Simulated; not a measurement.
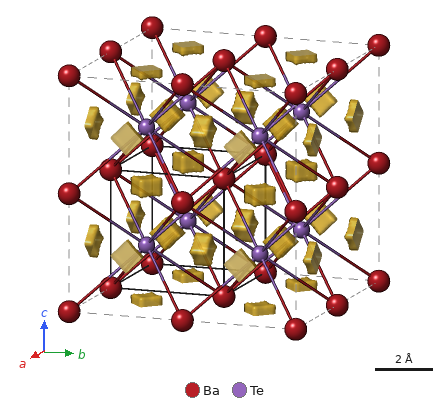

The yellow surface encloses the points that the centre of a probe sphere of radius 0.45 Å can occupy in BaTe (Pm-3m), computed on a grid of about 0.12 Å (2×2×2 cells shown, view slightly off an axis; pale faces close the region where the box cuts it).

The atoms' radii are covalent radii (Cordero): Ba 2.15 Å, Te 1.38 Å.

The cell is taken from the input geometry of an electronic-structure calculation (not necessarily at equilibrium).

```
CELL_PARAMETERS angstrom
4.26247 0.00000 0.00000
0.00000 4.26247 0.00000
0.00000 0.00000 4.26247
ATOMIC_POSITIONS crystal
Ba 0.00000 0.00000 0.00000
Te 0.50000 0.50000 0.50000
```

**Do these regions connect?**

They are isolated pockets that do not connect across cells.

**What share of the cell can the probe's centre reach?**

About 2 % of the volume (1.6 Å³ of 77.4 Å³).

**Give the largest included and the largest free sphere.**

The largest sphere that fits anywhere has a diameter of 1.51 Å; the largest that can travel through the crystal, about 0.7 Å.

**How does the connectivity change as the probe shrinks?**

Below a radius of about 0.34 Å the space forms a three-dimensional network. These are grid estimates, good to about 0.05 Å.

The PBE single point behind this (2 atoms in its input) took 1.6 s (wall time) on one thread (processor not recorded). The program was a development build.
